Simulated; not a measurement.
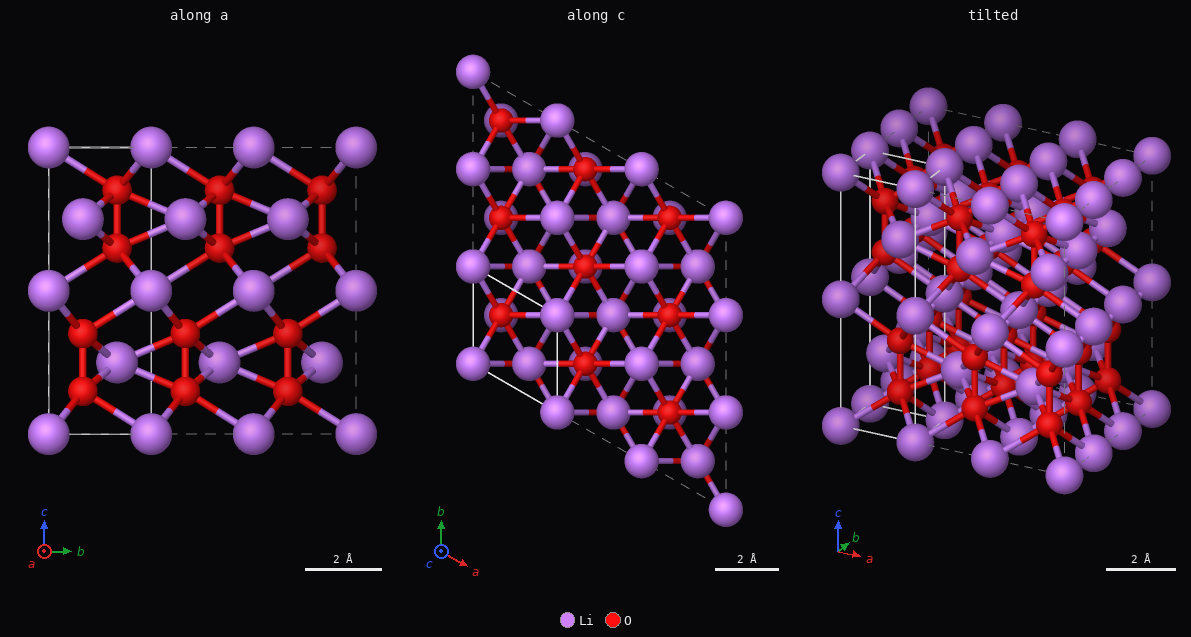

We look at a ball-and-stick model of the crystal along the a axis, along the c axis and slightly off an axis. The solid frame is a single conventional unit cell within a 3×3×1 block.

Give a description of the structure.

The formula is LiO. Space group: P6_3/mmc (No. 194). Lattice: primitive hexagonal. Counting shared atoms by their share gives 4 Li, 4 O, or 8 atoms. Numbers of contacts at bonding distance: Li 6 and O 7.

The structure comes from a structure listed in the Materials Project. Earlier steps of the study, as a rule a relaxation of our own, may have changed the cell and positions, so they can lie some per cent off the listed ones. An electronic-structure calculation with the program was run on it.

The PBEsol phonon run behind this needed 40 s of wall time on 4 threads of Intel Xeon Platinum 8488C (Sapphire Rapids), with a peak memory of 1 GiB. The host was shared with other jobs. The program was a development build.
